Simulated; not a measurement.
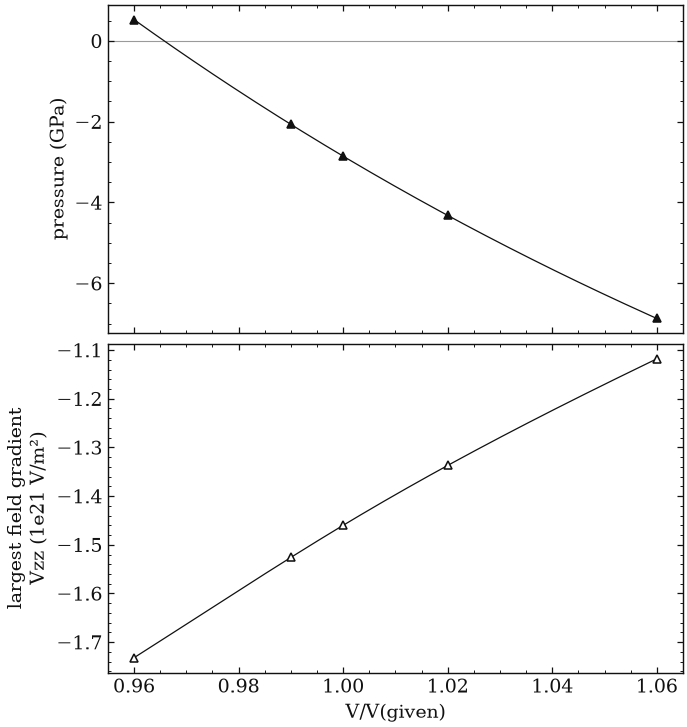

Plotted: pressure and largest field gradient Vzz against V/V(given) for Y₂C, space group R-3m (No. 166).

Cell as given: a = 6.343 Å, b = 6.343 Å, c = 6.343 Å, α = 33.20°, β = 33.20°, γ = 33.20°; 3 atoms.

Method: periodic Kohn-Sham DFT of a crystal at fixed atoms, scaled to the stated factor times the given cell; pressure positive in compression. Level: PBEsol.

- method: all-electron PAW
- relativity: scalar
- k mesh: 11×11×11
- occupations: Fermi–Dirac
- smearing width: 0.05 eV
- nucleus: Gaussian

V(given) is 22.71 Å³/atom.

Question: How does the pressure vary with V/V(given)?

Answer: It falls from 0.527 GPa at V/V(given) 0.96 to −6.872 GPa at 1.06, and changes sign near 0.97.

Question: How does the largest field gradient Vzz vary with V/V(given)?

Answer: It rises from −1.732 1e21 V/m² at V/V(given) 0.96 to −1.118 1e21 V/m² at 1.06.

Question: What does the calculation give for the volume at zero pressure from a fit of the pressures?

Answer: 21.9 Å³/atom.

Keep in mind: no gap: field gradients move with the k mesh; shape and atomic fractions are frozen while scaling, which makes layered, chain and framework solids too stiff.

Time and hardware: 5 timed runs behind this (inputs of 3 atoms) needed 29 to 36 s of wall time each (median 29 s), on one thread of Arm Neoverse V2. Launch command: `dft run input.yaml --threads 1 --pin off --max-ram 4096MiB --backend cpu --events-out ev --progress --plain --runs-dir out`. The hosts were shared with other jobs. The program was a development build.
